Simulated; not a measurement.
# SiNi (Pnma): relaxation of cell and atoms with RPBE

Aim: the relaxation of cell and atoms of SiNi with RPBE.

All numbers are computed with an electronic-structure code; they aren't measurements. Logs are shortened: lines on timing, memory, paths and dates and some standing lists are left out, and cuts for length are marked.

## 1. The structure

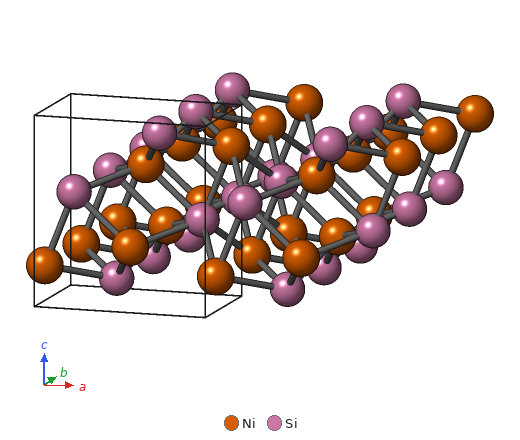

The structure, seen slightly off an axis (nickel orange, silicon pink).

## 2. Relaxation of cell and atoms, RPBE, collinear spin, ferromagnetic start

Input file input.yaml:

```yaml
crystal:
  lattice:
    - [5.1731, 0.0, 0.0]
    - [0.0, 3.3381, 0.0]
    - [0.0, 0.0, 5.6049]
  atoms:
    - { symbol: Ni, position: [0.99221, 0.75, 0.81248], spin: 1.0 }
    - { symbol: Ni, position: [0.50779, 0.25, 0.31248], spin: 1.0 }
    - { symbol: Ni, position: [0.49221, 0.75, 0.68752], spin: 1.0 }
    - { symbol: Ni, position: [0.00779, 0.25, 0.18752], spin: 1.0 }
    - { symbol: Si, position: [0.67872, 0.25, 0.9175] }
    - { symbol: Si, position: [0.82128, 0.75, 0.4175] }
    - { symbol: Si, position: [0.17872, 0.25, 0.5825] }
    - { symbol: Si, position: [0.32128, 0.75, 0.0825] }
hamiltonian:
  xc: rpbe
  pseudopotentials: { kind: paw }
magnetization:
  spin_polarized: true
kpoints:
  mp_grid: { grid: [5, 8, 5] }
scf:
  occupations: { method: fermi_dirac, width: 0.05 }
output:
  forces: true
  stress: true
  eigenvalues: true
  write_density: true
  write_potential: true
  elf: true
  volumetric_format: npy
relax:
  f_tol: 0.01
  max_steps: 40
  cell: { stress_tol: 0.05 }
```

Potentials or basis: built-in PAW.

Started as:

```console
> dft run input.yaml --threads 4 --pin off --max-ram 11264MiB --backend cpu --events-out ev --progress --plain --runs-dir out
```

What it wrote:

```text
Warning: RAYON_NUM_THREADS=4 ignored (pool sized by the plan → 4); use --threads N
Engine: dft, aarch64-unknown-linux-gnu
Pseudopotentials: kind: paw
Pseudopotential: Ni, paw, valence charge 18, recommended cutoff 420 eV (normal), Ni.paw
Pseudopotential: Si, paw, valence charge 4, recommended cutoff 420 eV (normal), Si.paw
Functional definition: RPBE
  parameter kappa = 0.804
  parameter beta = 0.06672455060314922
  exchange = rpbe_x(kappa = kappa, mu = beta*pi^2/3)
  correlation = pbe_c(beta = beta)
Crystal: 8 atoms, lattice volume = 96.787 Å³
Basis set: ecut = 420 eV, 1905 PW (Γ), exchange–correlation on 72×48×80 points (8 copies of the dense FFT grid, shifted against one another)
Bands: 56, of which v1, the nominal top of the filled ones, is band 44 counted from 1 (43 counted from 0)
Symmetry: 8 space group operations
Space group: Pnma (ITA 62), of the structure as read, at distance tolerance 4.6e-5 Å
Magnetic group: BNS 62.441 (UNI 539), of the structure as read, at distance tolerance 4.6e-5 Å
k-points: 45 of 200
Non-local potential: Ni, projectors of the file, l = 0: 3, l = 1: 2, l = 2: 3, l = 3: 1
Non-local potential: Si, projectors of the file, l = 0: 2, l = 1: 2, l = 2: 2
PAW form: soft (Blöchl's): semilocal exchange-correlation on the pseudo side does not see the compensation charge
PAW frozen core: Ni, regenerated for the run's functional, and the local potential with it (the file was generated under x = pbe(κ = 0.804, μ = 0.2195149727645171), c = pbe(β = 0.06672455060314922))
PAW frozen core: Si, regenerated for the run's functional, and the local potential with it (the file was generated under x = pbe(κ = 0.804, μ = 0.2195149727645171), c = pbe(β = 0.06672455060314922))
PAW one-centre angular grid: Ni, 590 points (default); XC on 64 Gauss nodes
PAW one-centre angular grid: Si, 110 points (default); XC on 64 Gauss nodes
Initial density: superposition of atomic densities (chi_scale 0.1, normalization cell)
Starting moments: Σ|m| = 4 μB on 4 of 8 sites
Initial wavefunctions: pseudopotential atomic-orbital guess
Functional: x = rpbe, c = pbe(β = 0.06672455060314922)
iter 1 solved again at ethr=2.99e-3 eV; its pass at ethr=3.10e-3 eV (dr2=2.63e0 eV) is discarded
SCF iter   1: F=—  HF=-25931.908185 eV  |F-HF|=—  |Δ(HF+E_count)|=         —  Δρ=6.62e-2 (↑6.62e-2 ↓2.96e-2)  dr2=2.66e0  dr2_m=1.27e0  M=1.638 μB ∫|m|=2.608 μB  β_m=0.30  ethr=2.99e-3  ⟨swp⟩=1.3  Hψ=24987  notcnv=0
Mixer restart at iter 1: flushing history
preconditioner: auto → Kerker (q_TF=auto, 2.685 Å⁻¹)  [metal: Δε(μ)=0.012 eV  Ē_g=7.713 eV  σ=0.050 eV  W_gap=0.06  n_scr=38 (ndim 8)  ℏωp=28.2 eV  f_vac=0.000  D(μ)=2.79/eV (n_scr^D=20)]
spin=Collinear: Kerker preconditioning applied to the charge; magnetization (m = ρ↑ − ρ↓) channel mixes plain (no charge-response kernel on spin).
SCF iter   2: F=—  HF=-25931.736530 eV  |F-HF|=—  |Δ(HF+E_count)|=   1.72e-1  Δρ=5.53e-2 (↑2.68e-2 ↓5.53e-2)  dr2=1.56e0  dr2_m=1.25e0  M=1.254 μB ∫|m|=2.122 μB  β_m=0.40  ethr=2.99e-3  ⟨swp⟩=2.0  Hψ=7735  notcnv=0
SCF iter   3: F=—  HF=-25934.962611 eV  |F-HF|=—  |Δ(HF+E_count)|=    3.23e0  Δρ=4.59e-2 (↑2.64e-2 ↓4.59e-2)  dr2=1.08e0  dr2_m=1.03e0  M=0.890 μB ∫|m|=1.677 μB  β_m=0.19  ethr=1.77e-3  ⟨swp⟩=2.2  Hψ=7930  notcnv=0  defer=351
SCF iter   4: F=—  HF=-25936.477050 eV  |F-HF|=—  |Δ(HF+E_count)|=    1.51e0  Δρ=3.47e-2 (↑2.62e-2 ↓3.47e-2)  dr2=5.82e-1  dr2_m=7.42e-1  M=0.666 μB ∫|m|=1.341 μB  β_m=0.35  ethr=1.23e-3  ⟨swp⟩=2.2  Hψ=6578  notcnv=0  defer=351
SCF iter   5: F=—  HF=-25937.985154 eV  |F-HF|=—  |Δ(HF+E_count)|=    1.51e0  Δρ=2.30e-2 (↑2.30e-2 ↓8.57e-3)  dr2=2.77e-1  dr2_m=1.54e-1  M=0.299 μB ∫|m|=0.612 μB  β_m=0.88  ethr=6.61e-4  ⟨swp⟩=2.9  Hψ=9481  notcnv=0  defer=361
SCF iter   6: F=—  HF=-25938.209140 eV  |F-HF|=—  |Δ(HF+E_count)|=         —  Δρ=2.36e-2 (↑7.37e-3 ↓2.36e-2)  dr2=6.25e-1  dr2_m=6.77e-2  M=-0.030 μB ∫|m|=0.071 μB  β_m=0.88  ethr=3.14e-4  ⟨swp⟩=3.1  Hψ=9475  notcnv=0  defer=361
Mixer restart at iter 6: flushing history
SCF iter   7: F=—  HF=-25938.623015 eV  |F-HF|=—  |Δ(HF+E_count)|=   4.14e-1  Δρ=2.76e-2 (↑2.76e-2 ↓2.36e-2)  dr2=1.34e0  dr2_m=4.11e-3  M=-0.006 μB ∫|m|=0.024 μB  β_m=0.49  ethr=3.14e-4  ⟨swp⟩=3.0  Hψ=11020  notcnv=0  defer=356  recentre
SCF iter   8: F=—  HF=-25938.241405 eV  |F-HF|=—  |Δ(HF+E_count)|=   3.82e-1  Δρ=1.28e-2 (↑5.05e-3 ↓1.28e-2)  dr2=2.24e-1  dr2_m=1.49e-2  M=-0.014 μB ∫|m|=0.037 μB  β_m=0.59  ethr=3.14e-4  ⟨swp⟩=3.0  Hψ=10772  notcnv=0  defer=352
SCF iter   9: F=—  HF=-25938.229688 eV  |F-HF|=—  |Δ(HF+E_count)|=   1.17e-2  Δρ=1.03e-3 (↑1.03e-3 ↓1.02e-3)  dr2=1.54e-3  dr2_m=1.03e-5  M=0.000 μB ∫|m|=0.005 μB  β_m=0.79  ethr=2.54e-4  ⟨swp⟩=2.0  Hψ=7718  notcnv=0  defer=352
SCF iter  10: F=—  HF=-25938.231513 eV  |F-HF|=—  |Δ(HF+E_count)|=   1.83e-3  Δρ=9.91e-4 (↑9.91e-4 ↓7.30e-4)  dr2=1.65e-3  dr2_m=1.62e-5  M=-0.000 μB ∫|m|=0.002 μB  β_m=0.90  ethr=1.75e-6  ⟨swp⟩=2.0  Hψ=7692  notcnv=0  defer=352
[... 78 lines left out ...]
Spin contamination: 0.0000 ħ² per cell (⟨S²⟩ above its minimum at these occupations)
Per-site moments (μB) at R_I (Å): [(2.3717838980222496e-10, 0.9492554733158078), (2.371785531509295e-10, 0.9492554733158076), (2.371784276165939e-10, 0.9492554733158076), (2.371785494407851e-10, 0.9492554733158078), (-5.9741852191101e-11, 0.9492554733158078), (-5.974176960188042e-11, 0.9492554733158076), (-5.974179067617147e-11, 0.9492554733158076), (-5.974180676324146e-11, 0.9492554733158078)]
Free energy (F): -25938.293349 eV
Harris-Foulkes:  -25938.293349 eV  (|F-HF|=1.46e-11)
Internal energy: -25938.279987 eV  (E = F + TS)
E sigma→0 (E₀):  -25938.286668 eV
Entropy (-TS):   -0.013362 eV (-1.670 meV/atom)
Fermi energy:    14.289337 eV
--- Per-component energies (eV) ---
  E_band       = -1335.497274
  E_kinetic    = 1303.984519
  E_local      = -18009.717088  (includes V_loc(G=0)·N_el)
  E_nonlocal   = 2633.083999
  E_hartree    = 7739.207738
  E_xc         = -567.270399
  E_vxc        = -633.212096  (∫ρ·V_xc dr)
  E_paw        = -8601.362418  (= ΣΔE_a)
  E_vpaw       = -2108.054560  (= ΣTr[D̂ρ^β])
  E_aug_tail   = 0.002259  (compensation charges beyond the density's cutoff)
  E_ewald      = -10435.935283
  E_core_change = -0.273314  (= ΣΔE_core)
  E_smearing   = -0.013362  (= −TS)
  E_closure    = -0.000000  (closes the sum)
  Σ components = -25938.293349   (vs F -25938.293349, Δ=0.00e0)
--- Forces (eV/Å), atoms counted from 1 ---
  atom   1  Ni    -0.00111975    -0.00000000    -0.00244009
  atom   2  Ni     0.00111975    -0.00000000    -0.00244009
  atom   3  Ni    -0.00111975     0.00000000     0.00244009
  atom   4  Ni     0.00111975     0.00000000     0.00244009
  atom   5  Si    -0.00150456     0.00000000    -0.00679196
  atom   6  Si     0.00150456     0.00000000    -0.00679196
  atom   7  Si    -0.00150456     0.00000000     0.00679196
  atom   8  Si     0.00150456     0.00000000     0.00679196
  max |Σ_I F_I| component: 6.94e-18 eV/Å
--- Stress (GPa, compression-positive) ---
       -0.006169      -0.000000      -0.000000
       -0.000000      -0.029979      -0.000000
       -0.000000      -0.000000       0.020793
  P = ⅓ Tr σ = -0.0051 GPa (-0.051 kbar)
--- Band table (eV; the first three rows and the last of 90) ---
  k-point 0 ↑: bands = ["-89.7008", "-89.6978", "-89.6966", "-89.6937", "-50.0789", "-50.0734", "-50.0613", "-50.0516", "-50.0228", "-50.0209", "-49.9997", "-49.9948", "-49.9862", "-49.9813", "-49.9797", "-49.9773", "1.4967", "4.8067", "6.0406", "6.6607", "7.9354", "8.4193", "10.0532", "10.3863", "10.4669", "10.5612", "10.5755", "10.6121", "10.8106", "11.0809", "11.2884", "11.3871", "11.5895", "11.7580", "11.9921", "12.0557", "12.1453", "12.2143", "12.2684", "12.4257", "12.5313", "13.0395", "13.1958", "13.4100", "14.9375", "15.5123", "17.4694", "17.9308", "18.1567", "18.6396", "18.9854", "20.1377", "20.4157", "20.8043", "21.0710", "21.1261"]
  k-point 1 ↑: bands = ["-89.7006", "-89.6985", "-89.6959", "-89.6938", "-50.0785", "-50.0741", "-50.0602", "-50.0525", "-50.0226", "-50.0211", "-49.9993", "-49.9954", "-49.9855", "-49.9816", "-49.9795", "-49.9776", "1.6750", "4.0767", "6.5380", "6.7427", "7.8281", "8.9374", "9.5278", "10.3234", "10.4151", "10.4439", "10.5051", "10.8147", "10.8860", "11.1562", "11.3144", "11.3157", "11.6836", "11.8417", "11.8692", "11.9433", "11.9646", "12.1969", "12.2483", "12.4099", "12.7983", "12.9953", "13.4215", "13.5988", "15.1953", "15.9782", "16.7426", "17.9000", "18.2592", "18.4431", "18.4641", "20.1306", "20.6587", "20.9312", "21.0439", "21.2090"]
  k-point 2 ↑: bands = ["-89.7001", "-89.6994", "-89.6951", "-89.6943", "-50.0773", "-50.0757", "-50.0577", "-50.0548", "-50.0221", "-50.0215", "-49.9983", "-49.9969", "-49.9841", "-49.9826", "-49.9789", "-49.9781", "2.2003", "3.0361", "6.9527", "7.0485", "7.7891", "8.4970", "9.7615", "10.1261", "10.5666", "10.5792", "10.5834", "10.8009", "11.1217", "11.2257", "11.3130", "11.3519", "11.4806", "11.5944", "11.6988", "11.7737", "12.1064", "12.2648", "12.3513", "12.4093", "12.7832", "12.9869", "13.6682", "14.5531", "14.6595", "15.6417", "16.9486", "17.6313", "18.1410", "18.5542", "19.3050", "19.9847", "20.0970", "20.1426", "21.0143", "21.4874"]
  k-point 44 ↓: bands = ["-89.6978", "-89.6978", "-89.6965", "-89.6965", "-50.0681", "-50.0681", "-50.0660", "-50.0660", "-50.0081", "-50.0081", "-49.9955", "-49.9955", "-49.9914", "-49.9914", "-49.9891", "-49.9891", "5.5482", "5.5482", "5.8616", "5.8616", "7.8409", "7.8409", "8.3531", "8.3531", "10.6781", "10.6781", "10.7555", "10.7555", "10.9929", "10.9929", "11.2258", "11.2258", "11.7068", "11.7068", "11.8348", "11.8348", "12.1767", "12.1767", "12.2548", "12.2548", "12.4461", "12.4461", "12.5089", "12.5089", "15.8913", "15.8913", "16.7748", "16.7748", "17.4618", "17.4618", "18.2012", "18.2012", "19.6886", "19.6886", "20.1835", "20.1835"]
--- Relaxed structure (4 steps of the walk, 4 accepted, 1 SCFs on fresh bases) ---
  F+E_penalty+E_count = -25938.29334946 eV   max|allowed force component| = 6.792e-3 eV/Å   (the final SCF, on the basis selected at the relaxed cell)
  cell:  # Å, volume = 99.7555 Å³
    - [5.163031407791544, 1.6817200429998676e-33, -1.7328523540590336e-18]
    - [-3.150525396567025e-34, 3.419887265620244, 9.801634567097411e-34]
    - [-1.877493989921996e-18, 1.6457620078824565e-33, 5.649630945147638]
  atoms:
    - { symbol: Ni, position: [0.9916792042467899, 0.7499999999999999, 0.8111152476676956] }
    - { symbol: Ni, position: [0.50832079575321, 0.25, 0.31111524766769566] }
    - { symbol: Ni, position: [0.4916792042467899, 0.7499999999999999, 0.6888847523323043] }
    - { symbol: Ni, position: [0.008320795753210021, 0.25, 0.18888475233230428] }
    - { symbol: Si, position: [0.6784884129776285, 0.25, 0.9149218982145677] }
    - { symbol: Si, position: [0.8215115870223714, 0.7499999999999999, 0.4149218982145679] }
    - { symbol: Si, position: [0.17848841297762855, 0.25, 0.5850781017854321] }
    - { symbol: Si, position: [0.3215115870223714, 0.7499999999999999, 0.0850781017854321] }
```

Wall time 62 s (4 threads of Arm Neoverse V2, shared host); peak memory 0.7 GiB.

What came out:

* Free energy: -25938.2933 eV
* Relaxed volume: 12.47 Å³/atom
* Relaxed cell: a = 5.163 Å, b = 3.420 Å, c = 5.650 Å, α = 90.00°, β = 90.00°, γ = 90.00°
* Space group after relaxing: Pnma (No. 62)
* Energy gained by relaxing: 7.8 meV/atom
* Ionic steps: 5
* Pressure after relaxing: 0.0 GPa
* Largest force after relaxing: 0.007 eV/Å
* Band gap on the k mesh: none (metal or under the smearing width)
* Net moment: 0.00 μB per cell
* Absolute moment: 0.00 μB per cell

Forces on the atoms (eV/Å):
```
Ni  -0.001  0.000 -0.002
Ni   0.001  0.000 -0.002
Ni  -0.001  0.000  0.002
Ni   0.001  0.000  0.002
Si  -0.002  0.000 -0.007
Si   0.002  0.000 -0.007
Si  -0.002  0.000  0.007
Si   0.002  0.000  0.007
```

Step by step:
```csv
step,energy change (eV),largest force (eV/Å),volume (Å³)
1,0.0000,0.0749,96.79
2,-0.0500,0.0423,98.44
3,-0.0611,0.0178,99.71
4,-0.0611,0.0068,99.76
5,-0.0620,0.0070,99.76
```

Final structure:
```cif
data_structure
_symmetry_space_group_name_H-M 'P 1'
_symmetry_Int_Tables_number 1
_cell_length_a 5.1630
_cell_length_b 3.4199
_cell_length_c 5.6496
_cell_angle_alpha 90.000
_cell_angle_beta 90.000
_cell_angle_gamma 90.000
_cell_volume 99.76
loop_
_atom_site_label
_atom_site_type_symbol
_atom_site_fract_x
_atom_site_fract_y
_atom_site_fract_z
_atom_site_occupancy
Ni1 Ni 0.99168 0.75000 0.81112 1
Ni2 Ni 0.50832 0.25000 0.31112 1
Ni3 Ni 0.49168 0.75000 0.68888 1
Ni4 Ni 0.00832 0.25000 0.18888 1
Si1 Si 0.67849 0.25000 0.91492 1
Si2 Si 0.82151 0.75000 0.41492 1
Si3 Si 0.17849 0.25000 0.58508 1
Si4 Si 0.32151 0.75000 0.08508 1
```

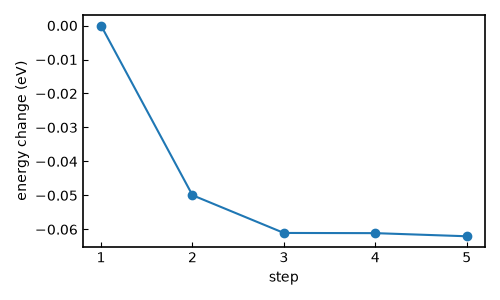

Energy along the run.

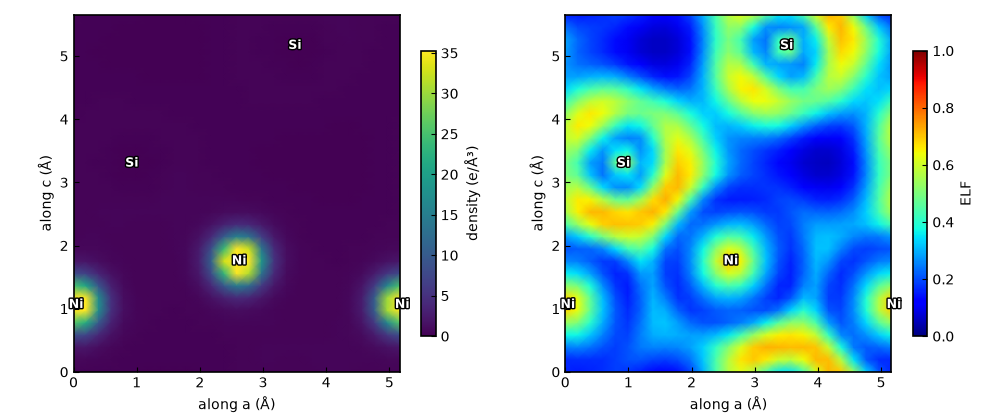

Density (left) and ELF (right) in the ac plane at y = 0.250 (fractional), which holds Ni and Si. Only atoms in the plane are labelled; the density scale stops at 35.28 e/Å³. Both are smooth PAW fields of the valence electrons: close to the nuclei they are not physical.

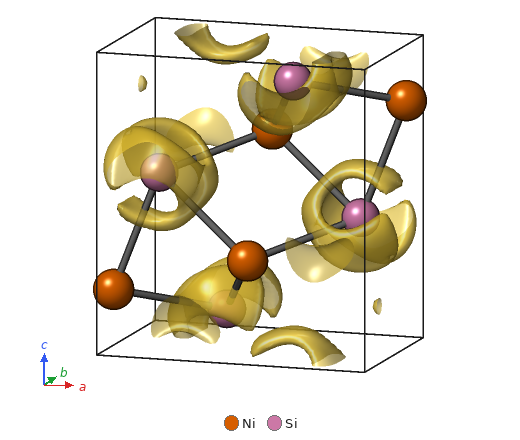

Surface of ELF = 0.66, just under the lower of the main maxima, in one cell; it is cut at the cell's faces.

ELF peaks at 0.77 on the Si–Ni line, 0.9 Å from Si; 0.72 beside Si, off the lines to its neighbours, 0.9 Å from Si.

Caveat: the plane-wave basis is chosen anew once the cell has moved, so the energies of steps on either side of that aren't comparable; the starting moments weren't kept.

## 3. How close it comes

Step 2. The cell as given is a measured one (12.10 Å³/atom); RPBE puts the equilibrium volume +3.1 % from it, thermal expansion not counted.
